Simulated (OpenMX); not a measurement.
# PbSe: 7 runs along one coordinate

System: PbSe (2 atoms in the cell).
Method: Kohn-Sham DFT of a periodic cell, PBE, OpenMX 2013 PBE set, no spin polarisation (OpenMX 3.8.5).

The 7 runs differ only in the geometry, by an even scaling of the cell at fixed fractional positions. The structure derives from an entry of the Crystallography Open Database.

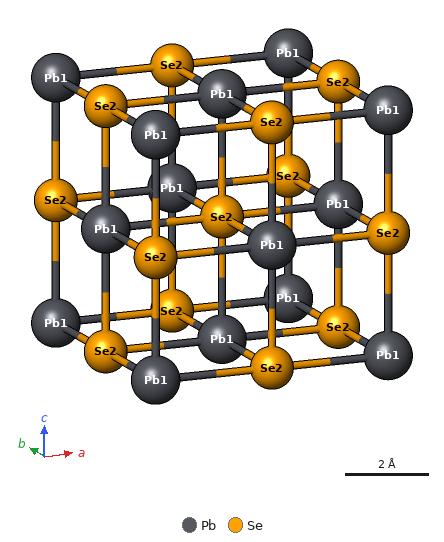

Figure 1. The structure of run 4 (ball-and-stick view of the cell 4 times as large as that of the calculation, set on its symmetry axes, seen slightly off an axis; atoms are numbered from 1 in the order of the input).

## Input of run 4
```
System.CurrrentDirectory             ./
System.Name                          PbSe
DATA.PATH                            ./DFT_DATA13
level.of.stdout                      1
level.of.fileout                     1
Species.Number                       2
<Definition.of.Atomic.Species
  Pb  Pb8.0-s3p2d2f1         Pb_PBE13
  Se  Se7.0-s3p2d2           Se_PBE13
Definition.of.Atomic.Species>

Atoms.Number                         2
Atoms.SpeciesAndCoordinates.Unit     FRAC
<Atoms.SpeciesAndCoordinates
    1  Pb    0.0000000000    0.0000000000    0.0000000000   7.000  7.000
    2  Se    0.5000000000    0.5000000000    0.5000000000   3.000  3.000
Atoms.SpeciesAndCoordinates>

Atoms.UnitVectors.Unit               Ang
<Atoms.UnitVectors
     0.0000000000    3.0606500000    3.0606500000
     3.0606500000    0.0000000000    3.0606500000
     3.0606500000    3.0606500000    0.0000000000
Atoms.UnitVectors>

scf.XcType                           GGA-PBE
scf.SpinPolarization                 off
scf.ElectronicTemperature            580.226
scf.energycutoff                     500.0
scf.maxIter                          100
scf.EigenvalueSolver                 band
scf.Kgrid                            9 9 9
scf.Mixing.Type                      rmm-diisk
scf.Init.Mixing.Weight               0.05
scf.Min.Mixing.Weight                0.001
scf.Max.Mixing.Weight                0.3
scf.Mixing.History                   25
scf.Mixing.StartPulay                8
scf.criterion                        1.0e-8
scf.stress.tensor                    on
MD.Type                              nomd
```

Command:
```bash
openmx PbSe.dat -nt 1 > PbSe.std
```

Lattice vectors (Å) and fractional positions of run 4:
```
   0.000000    3.060650    3.060650
   3.060650    0.000000    3.060650
   3.060650    3.060650    0.000000
Pb  0.000000  0.000000  0.000000
Se  0.500000  0.500000  0.500000
```

Run 3 has the same physical settings and fractional positions; its lattice vectors (Å) are:
```
   0.000000    3.040108    3.040108
   3.040108    0.000000    3.040108
   3.040108    3.040108    0.000000
```

## Results, with one run withheld

```tsv
run	volume per atom (Å³)	free energy per atom, from the lowest run given (meV)	gap on the mesh (eV)
1	26.951	64.86	0.65
2	27.524	42.78	0.67
3	28.097	?	?
4	28.671	13.48	0.71
5	29.244	5.35	0.73
6	29.818	0.98	0.76
7	30.391	0.00	0.78
```

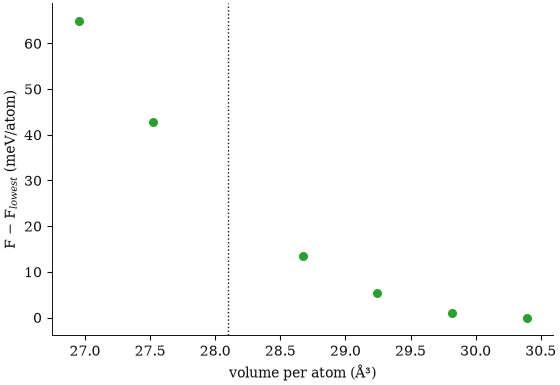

Figure 2. Free energy per atom of the runs given; the dotted line marks run 3.

Estimate the energy of run 3 from the others.

A cubic polynomial in V^(−2/3) (the Birch–Murnaghan form), fitted to the 6 runs given, misses them by at most 0.01 meV per atom. With x = V^(−2/3) − 0.10662 Å⁻², it reads F = 12.57 + 6890.5 x + 9.4629e+05 x² + 1.725e+06 x³ (meV per atom). At run 3 it gives 25.82 meV per atom, and the run itself gives 25.80. The fit has its minimum at 30.277 Å³ per atom, where V d²F/dV² gives 46.2 GPa: the bulk modulus at this level, since symmetry fixes the shape and the positions. The gap on the mesh goes, without turning, from 0.65 eV in run 1 to 0.78 eV in run 7; run 3 has 0.69 eV. These are gaps of this functional on this mesh, which can miss the band edges; they aren't the measured gap.

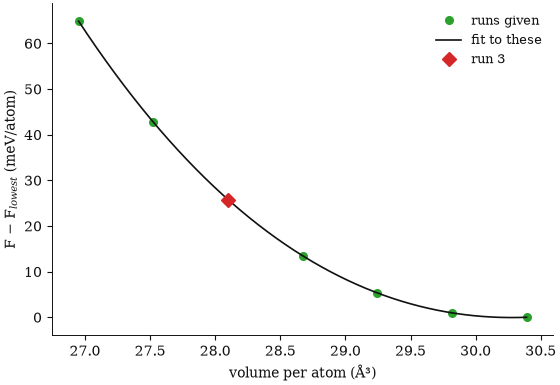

Figure 3. The fit and the withheld run.

## Some lines of the output (run 3)
```
[...]
  Cell_Volume =    379.222052983087 (Bohr^3)
        Total energy (Hartree) at MD = 1
   kloop=0
   kloop=1
   kloop=364
```

Notes: Points of doubt noted for this run: few d functions beyond semicore. Spin–orbit coupling is left out, which matters for Pb. With a small basis of atomic orbitals these values can differ much from converged plane-wave results.

Cost: 7 timed runs behind this (PBE single point; inputs of 2 atoms) needed 89 s to 1.7 min of wall time each (median 96 s), on one thread of Arm Neoverse V2. The hosts were shared, so the times are rough.
